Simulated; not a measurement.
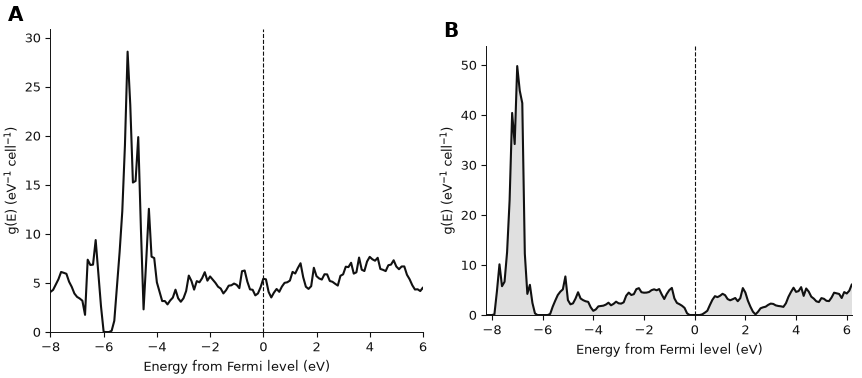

Two computed total densities of states (energies from the Fermi level, put mid-gap where there is a gap).

### Match each plot to its system.
1. HgTe, space group P3_121 (No. 152), 6 atoms in the cell; PBE+D3(BJ), the program
2. Sn₄Au, space group Ccce, 10 atoms in the cell; PBEsol, the program

A is 2 (Sn₄Au: metal, 10 atoms in the cell); B is 1 (HgTe: gap 0.4 eV, 6 atoms in the cell).

Time and hardware: of two timed runs behind this, the shorter took 3.4 min of wall time and the longer 6.3 min, on 1 to 2 threads of Intel Xeon Platinum 8259CL (Skylake/Cascade Lake). Shared hosts; development build.
